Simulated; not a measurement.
A series of calculations on Bi2Pd

### Relaxation

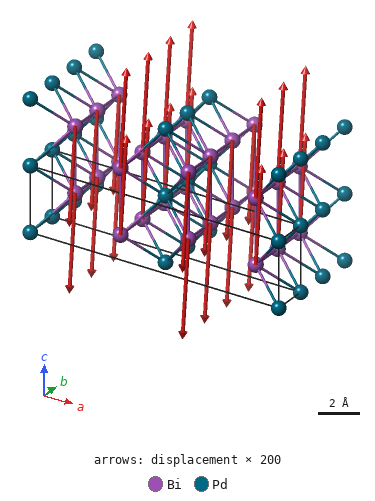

This is a relaxation of crystalline Bi$_{2}$Pd (set up in C2/m). The starting structure is drawn; red arrows show the displacements, 200 times their true length.

Style: ball-and-stick. Shown: the cell of the calculation, reduced to other axes, repeated 1 × 3 × 2 with one cell outlined, slightly off an axis. Lengths and directions refer to the drawn axes.

Case: shear of c along a, cell held, atoms relaxed: +4.5 %.

Level of theory: DFT PBEsol, scalar-relativistic, plane waves, PAW. (plane-wave cutoff 420 eV; k-point mesh 10 × 10 × 4; occupations gaussian; smearing width 0.1 eV; no spin polarisation; atoms relaxed in a fixed cell; force threshold 0.008 eV/Å; at most 40 steps)

**Atoms of which element are displaced furthest, and by how much?**

Bismuth: up to 0.025 Å, against 0.000 Å for palladium.

**What happened in the run?**

After 3 accepted moves (4 points after the start) the energy has fallen by 1.5 meV per cell of the calculation. The largest force component goes from 0.031 to 0.0018 eV/Å. 1 step only repeated the SCF at the same geometry. The largest moves, 0.025 Å, are those of Bi atoms. Pd stays in place. The lattice vectors keep their values. Some distances before and after: Bi–Pd 2.972 → 2.956 Å, Bi–Pd 2.932 → 2.945 Å. The space group stays C2/m (No. 12).

### Relaxation

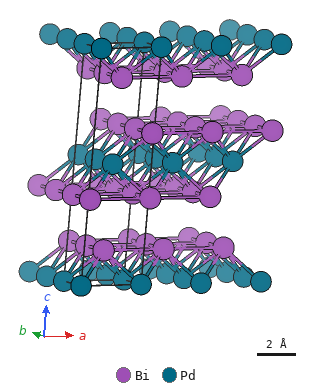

Crystalline Bi2Pd (set up in C2/m), before the relaxation. A ball-and-stick model of the cell of the calculation, repeated 3 × 3 × 1 with one cell outlined, seen from a free direction.

Case: shear of c along a, cell held, atoms relaxed: +9.0 %.

Computed with DFT PBEsol, scalar-relativistic, plane waves, PAW.

The input:
```yaml
crystal:
  lattice:
    - [3.3598994249, 0.0, 0.0]
    - [0.0, 3.3598994249, 0.0]
    - [1.1519877362, 0.0, 12.7998637353]
  atoms:
    - { symbol: Bi, position: [0.0283418663, 0.0, 0.3634131169] }
    - { symbol: Bi, position: [0.4716581337, 0.5, 0.1365868831] }
    - { symbol: Bi, position: [0.5283418663, 0.5, 0.8634131169] }
    - { symbol: Bi, position: [-0.0283418663, 0.0, 0.6365868831] }
    - { symbol: Pd, position: [0.0, 0.0, 0.0] }
    - { symbol: Pd, position: [0.5, 0.5, 0.5] }
basis:
  ecutwfc: 420
kpoints:
  mp_grid: { grid: [10, 10, 4] }
hamiltonian:
  xc: pbesol
scf:
  occupations: { method: gaussian, width: 0.1 }
output:
  forces: true
  stress: true
  eigenvalues: true
relax:
  adjacent_minimum: "off"
  f_tol: 0.008
  max_steps: 40
```

Launched with:
```bash
dft run input.yaml --threads 1 --pin off --max-ram 2560MiB --backend cpu --events-out ev --progress --plain --runs-dir out
```

**Where does the relaxation end?**

The largest moves, 0.047 Å, are those of Bi1, Bi2, Bi3 and Bi4. Bi4 goes roughly along −a. Pd stays in place. The lattice vectors keep their values. Among the contacts that change: Bi1–Pd6 2.986 → 2.955 Å, Bi1–Pd6 (another image) 2.915 → 2.938 Å. The space group stays C2/m (No. 12). The energy falls by 1.0 meV per atom in 3 accepted moves (4 points after the start). Largest force component: 0.063 eV/Å at the start, 0.00086 eV/Å at the end. 1 step only repeated the SCF at the same geometry.

### A change

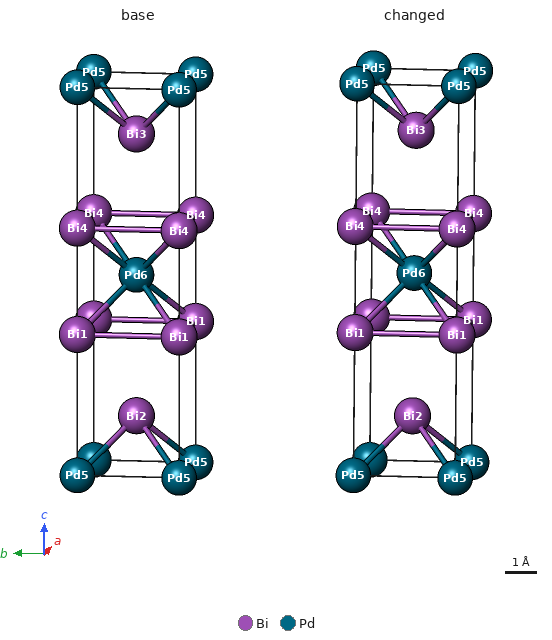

Left: a crystal of Bi₂Pd (set up in I4/mmm). Right: the same structure after one change, at the same scale. The picture is a ball-and-stick view of the cell of the calculation, seen from a free direction.

Computed with DFT PBEsol, scalar-relativistic, plane waves, PAW. Set-up: plane-wave cutoff 420 eV; k-point mesh 10 × 10 × 4; occupations gaussian; smearing width 0.1 eV; no spin polarisation.

Which change leads from the left to the right?

Shear of c along a, +6.0 %, is applied. The cell is then held and the atoms relaxed.

How do the computed properties respond?

It costs 4.6 meV per atom. The pressure goes from 0.0 to 0.3 GPa. The principal stresses (compression positive) are 1.2 GPa roughly along [3 0 −1], 0.3 GPa along b, −0.6 GPa roughly along [3 0 1]. The drawn cell changes at constant volume: a = b unchanged at 3.360 Å, c 12.800 → 12.823 Å (+0.2 %), β 90.0° → 86.6°. The largest moves relative to the cell, 0.096 Å, are those of Bi1, Bi2, Bi3 and Bi4. Bi3 goes along +a. Pd stays in place. Some distances before and after: Bi–Pd 2.953 → 2.944 to 2.955 Å. The space group (tolerance 0.01 Å) goes from I4/mmm (No. 139) to C2/m (No. 12).

### Series

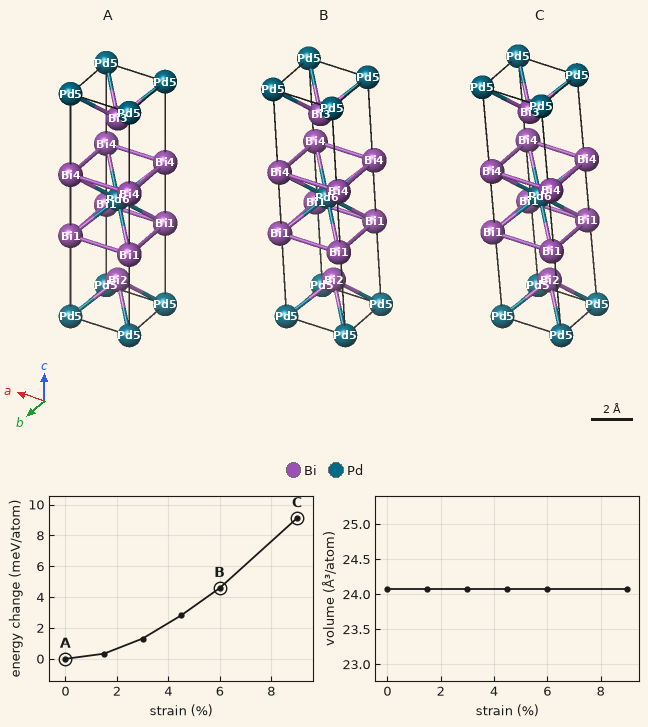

Members of a series of calculations on crystalline Bi₂Pd (set up in I4/mmm), marked on the first curve. The picture is a ball-and-stick view of the cell of the calculation, seen from a free direction.

Level of theory: DFT PBEsol, scalar-relativistic, plane waves, PAW. (plane-wave cutoff 420 eV; k-point mesh 10 × 10 × 4; occupations gaussian; smearing width 0.1 eV; no spin polarisation)

### Describe the series.

Shear of c along a, cell held, atoms relaxed. A (strain 0.0 %): energy change 0.0 meV/atom, volume 24.08 Å³ per atom. B (strain 6.0 %): energy change 4.6 meV/atom, volume 24.08 Å³ per atom. C (strain 9.0 %): energy change 9.1 meV/atom, volume 24.08 Å³ per atom. The rest compares A with C. The drawn cell changes at constant volume: a = b unchanged at 3.360 Å, c 12.800 → 12.852 Å (+0.4 %), β 90.0° → 84.9°. Some distances before and after: Bi–Pd 2.953 → 2.938 to 2.955 Å.

Wall times with 6 atoms in the input, where recorded: PBEsol single point, 23 s on one thread of Arm Neoverse V1; PBEsol relaxation (5 runs), 2.9 to 4.2 min each on one thread of Arm Neoverse V2. This isn't a like-for-like benchmark. The hosts were shared, so the times are rough. The program was a development build.
